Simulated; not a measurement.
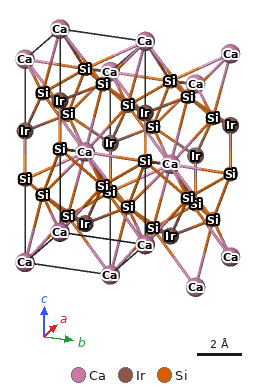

Starting structure of solid CaSi3Ir (built on the CaSi3Ir-type type). The picture is a ball-and-stick view of the conventional cell (2 times the calculation's cell), repeated 1 × 2 × 1 with one cell outlined, seen from a free direction. Lengths and directions refer to the drawn axes.

These are results of DFT PBE, scalar-relativistic, plane waves, PAW, not measurements.

The input:
```yaml
crystal:
  lattice:
    - [-2.0945033, 2.0945033, 4.94328244]
    - [2.0945033, -2.0945033, 4.94328244]
    - [2.0945033, 2.0945033, -4.94328244]
  atoms:
    - { symbol: Ca, position: [0.99997465, 0.99997465, 0.0] }
    - { symbol: Ir, position: [0.64711824, 0.64711824, 0.0] }
    - { symbol: Si, position: [0.40895194, 0.40895194, 0.0] }
    - { symbol: Si, position: [0.25904259, 0.75904259, 0.5] }
    - { symbol: Si, position: [0.75904259, 0.25904259, 0.5] }
basis:
  ecutwfc: 420
  ecutrho_ratio: 4
kpoints:
  mp_grid: { grid: [10, 10, 10] }
hamiltonian:
  xc: pbe
scf:
  occupations: { method: gaussian, width: 0.05 }
output:
  forces: true
  stress: true
  eigenvalues: true
relax:
  f_tol: 0.01
  max_steps: 60
  cell: { stress_tol: 0.04 }
```

Command:
```bash
dft run input.yaml --threads 4 --pin off --max-ram 7168MiB --backend cpu --events-out ev --progress --plain --runs-dir out
```

What does the optimiser find from here?

After 3 accepted moves (4 points after the start) the energy has fallen by 1.5 meV per atom. The largest force component goes from 0.13 to 0.0029 eV/Å. Pressure: 1.75 GPa at the start and 0.00 GPa at the end. The SCF was repeated once at an unchanged geometry on a basis and grid sized afresh for the cell, which shifted the energy by less than 0.05 meV per atom at most. The atoms keep their places relative to the cell (all moves are under 0.005 Å). The volume changes by +1.4 %, with a = b 4.189 → 4.216 Å (+0.6 %), c 9.887 → 9.902 Å (+0.2 %). Near-neighbour distances that change, for instance: Ca1–Si3 3.096 → 3.115 Å, Ir2–Si4 2.369 → 2.382 Å, Ca1–Si4 3.309 → 3.321 Å, Ca1–Si4 (another image) 3.172 → 3.183 Å. The space group stays I4mm (No. 107).

The PBE cell relaxation behind this (5 atoms in its input) took 31 s (wall time) on 4 threads of Arm Neoverse V2, with a peak memory of 0.53 GiB. The host was shared with other jobs. The program was a development build.
